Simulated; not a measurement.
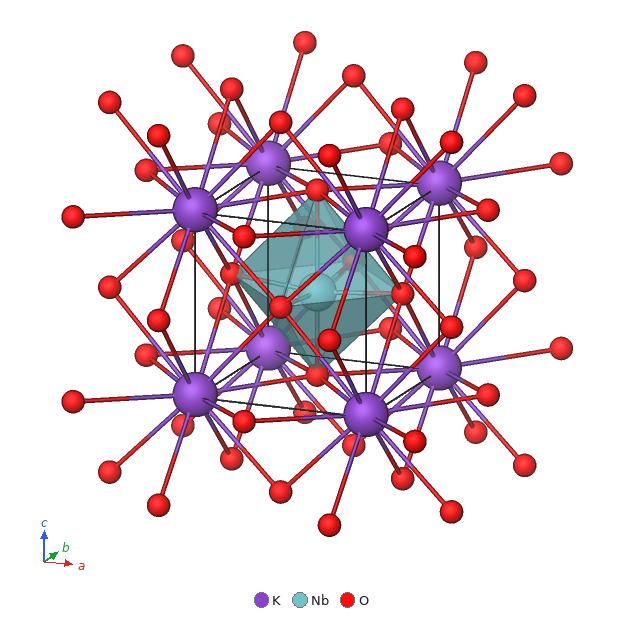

Polyhedral drawing of the structure, looking slightly off an axis. Atoms at the boundary of the conventional unit cell (the box) are drawn once for each face, edge or corner they touch. A few atoms beyond the faces are included.

KNbO3, space group P4mm (No. 99), a = 3.975 Å, b = 3.975 Å, c = 4.107 Å, α = 90.00°, β = 90.00°, γ = 90.00°. The cell started as a structure as deposited in the Crystallography Open Database. Earlier steps of the study may have refined or changed the cell and positions. It was run through an electronic-structure code as a DFT input.

This one geometry was computed with an electronic-structure code (DFT, plane waves, PAW) at six levels of theory: r2SCANh, HSE06, dielectric-dependent PBE0 (fraction 1/eps_inf of PBE), PBE, r2SCAN and PBE with spin-orbit coupling. It was relaxed beforehand with r2SCAN.

### Which level gives the highest pressure at this volume, and what does that say about its equilibrium volume?

Highest: PBE (4.1 GPa) and PBE with spin-orbit coupling (4.1 GPa), which points to the largest equilibrium volume. Lowest, with the smallest volume: r2SCANh (-1.8 GPa) and HSE06 (-2.0 GPa). Levels within 0.5 GPa of each other can't be told apart.

### How does the band gap change with the level of theory?

PBE with spin-orbit coupling: a gap of 1.62 eV, indirect; PBE: a gap of 1.62 eV, indirect; r2SCAN: a gap of 2.00 eV, indirect; r2SCANh: a gap of 2.77 eV, indirect; HSE06: a gap of 2.90 eV, indirect; dielectric-dependent PBE0 (fraction 1/eps_inf of PBE): a gap of 3.06 eV, indirect.

### Collect the results in a table.

| level | cutoff (eV) | k-mesh of the run's cell | gap (eV) | pressure (GPa) |
| --- | --- | --- | --- | --- |
| r2SCANh | 500 | 4×4×4 | 2.77 | -1.8 |
| HSE06 | 420 | 4×4×4 | 2.90 | -2.0 |
| dielectric-dependent PBE0 (fraction 1/eps_inf of PBE) | 420 | 4×4×4 | 3.06 | -0.5 |
| PBE | 420 | 6×6×6 | 1.62 | 4.1 |
| r2SCAN | 500 | 6×6×6 | 2.00 | 0.0 |
| PBE with spin-orbit coupling | 420 | 6×6×6 | 1.62 | 4.1 |

Gaps are taken on the k-mesh, the band path or extra points of each run.

Cost: 6 timed runs behind this (inputs of 5 atoms) took 3.7 to 45 s of wall time each (median 24 s), on 4 threads of Arm Neoverse V1. For example: PBE band structure, 3.7 s; r2SCAN single point, 4.9 s; HSE06 single point, 35 s; r2SCANh single point, 41 s. Launch command: `dft run input.yaml --threads 4 --pin off --max-ram 7372MiB --backend cpu --events-out ev --progress --plain --runs-dir out`. The times give a sense of scale, and aren't a controlled comparison. The hosts were shared with other jobs. The program was a development build.
